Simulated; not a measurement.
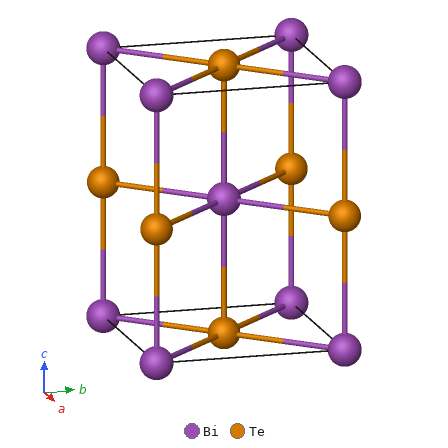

System: BiTe, space group Fm-3m (No. 225). The picture shows the cell.

The given structure:
```
CELL_PARAMETERS angstrom
3.23327 3.23327 0.00000
-3.23327 3.23327 0.00000
0.00000 0.00000 6.46655
ATOMIC_POSITIONS crystal
Bi 0.00000 0.00000 0.00000
Bi 0.50000 0.50000 0.50000
Te 0.50000 0.50000 0.00000
Te 0.00000 0.00000 0.50000
```

Computed with an electronic-structure code: energy, stress and cell of a relaxed crystal along a series of strains, atoms and what the cell freedom names relaxed within the symmetry; stress is positive in compression; plane waves with PAW datasets, Γ-centred k mesh; energies extrapolated to zero smearing. Level: r2SCAN, no spin polarisation.

- wave cutoff: 500 eV
- k mesh: 10×10×8
- occupations: Gaussian
- smearing width: 0.1 eV
- strain kind: isotropic
- cell freedom: cell held, all vectors scaled

What does the calculation give for the energy change and stress zz against strain? The strain takes the values −4.5, −3.0, −1.5, 0.0, 1.5, 3.0, 4.5 %.

The energy rises on both sides of the starting structure, which is therefore the lowest of these points. The energy change is 116 meV/atom at strain −4.5 % and 83 meV/atom at 4.5 %; the lowest computed point is at strain 0.0 % (0 meV/atom), and no other minimum shows. The stress zz falls from 9.76 GPa at strain −4.5 % to −4.71 GPa at 4.5 %, and changes sign near 0.3 %. The solid is metallic at every point.

```
strain (%)  energy change (meV/atom)  stress zz (GPa)
      -4.5                       116             9.76
      -3.0                        49             5.98
      -1.5                        12             2.89
       0.0                         0             0.36
       1.5                        10            -1.71
       3.0                        39            -3.39
       4.5                        83            -4.71
```

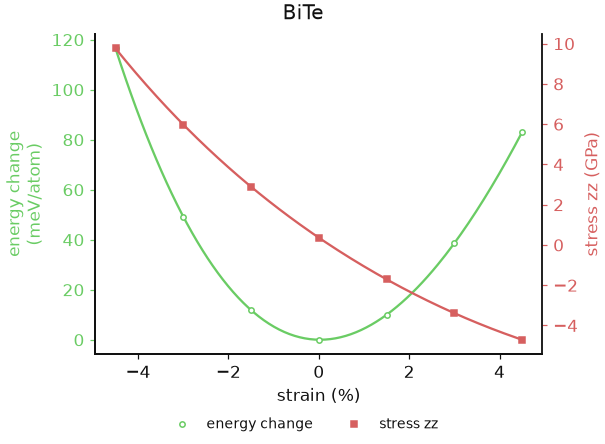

Limits of the calculation: given cell holds a small stress on this mesh.

Time and hardware: 7 timed runs behind this (r2SCAN single point; inputs of 4 atoms) took 33 to 54 s of wall time each (median 44 s), on one thread (processor not recorded). The program was a development build.
